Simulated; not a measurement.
A periodic structure is given below.

```cif
data_structure
_symmetry_space_group_name_H-M 'P 1'
_symmetry_Int_Tables_number 1
_cell_length_a 2.8931
_cell_length_b 2.8931
_cell_length_c 5.7862
_cell_angle_alpha 90.000
_cell_angle_beta 90.000
_cell_angle_gamma 90.000
_cell_volume 48.43
loop_
_atom_site_label
_atom_site_type_symbol
_atom_site_symmetry_multiplicity
_atom_site_Wyckoff_symbol
_atom_site_fract_x
_atom_site_fract_y
_atom_site_fract_z
_atom_site_occupancy
Al1 Al 1 a 0.51107 0.49519 0.23504 1
Al2 Al 1 a 0.53784 0.42159 0.74028 1
Ni1 Ni 1 a 0.00000 0.00000 0.00000 1
Ni2 Ni 1 a 0.04891 0.91678 0.47532 1
```

> Say what kind of structure these coordinates give.

Formula: AlNi. Its symmetry is the lowest possible, P1. It is a distorted form of a primitive cubic structure, space group Pm-3m (No. 221) within 0.60 Å: caesium chloride (CsCl, B2) type. In the cell are 2 Al, 2 Ni, which makes 2 formula units.

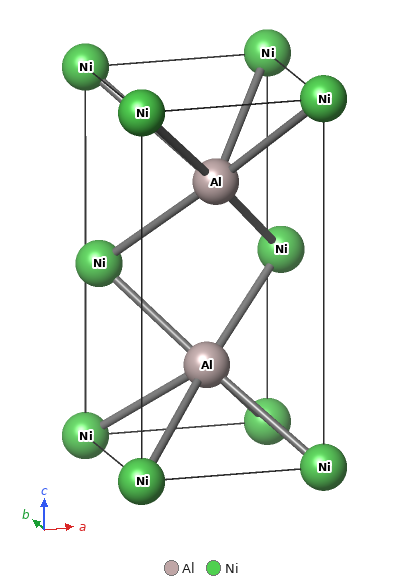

This ball-and-stick model is shown slightly off an axis. The unit cell is drawn as a box. Some atoms of the next cells are drawn as well.

Origin of the cell: a structure as deposited in the Crystallography Open Database. The cell was then strained or its atoms displaced on purpose. A calculation with the program used it as input.

At this level of theory the cell isn't at rest (force components up to 0.9 eV/Å), so its distances can differ from those at equilibrium, the more so the softer the solid.

Run time: the PBE single point behind this (4 atoms in its input) took 35 s of wall time on one thread of Arm Neoverse V2, with a peak memory of 0.71 GiB. Command: `dft run input.yaml --threads 1 --pin off --max-ram 2560MiB --backend cpu --events-out ev --progress --plain --runs-dir out`. The host was shared with other jobs. The program was a development build.
